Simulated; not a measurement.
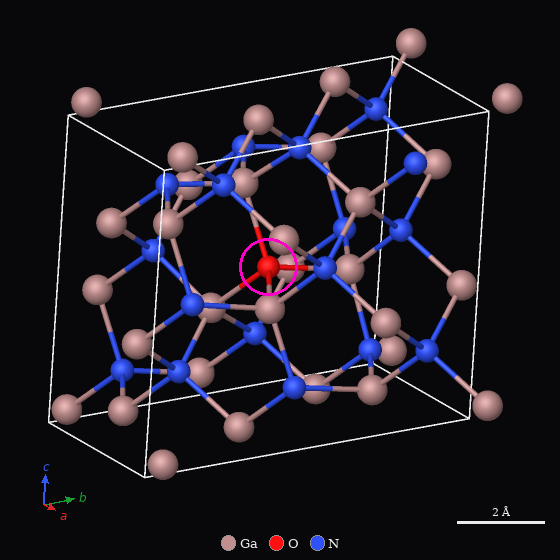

The crystal in a ball-and-stick representation, seen slightly off an axis. The supercell is drawn as a box. The host is GaN, in a cell of 36 sites, and the cell carries a charge of +1. A ring marks the defect's site.

Q: Which defect is modelled here, and what are its neighbours?

A: Oxygen on a nitrogen site (a substitutional impurity). It is bonded to four Ga in a tetrahedral arrangement at about 2.1 Å.

The atoms were relaxed in the host's cell with DFT PBE, scalar-relativistic, plane waves, PAW.

Run time: the PBE relaxation behind this (36 atoms in its input) needed 20 s of wall time on 8 threads of Arm Neoverse V1, with a peak memory of 1.2 GiB. The machine was shared, so the time is rough. The program was a development build.
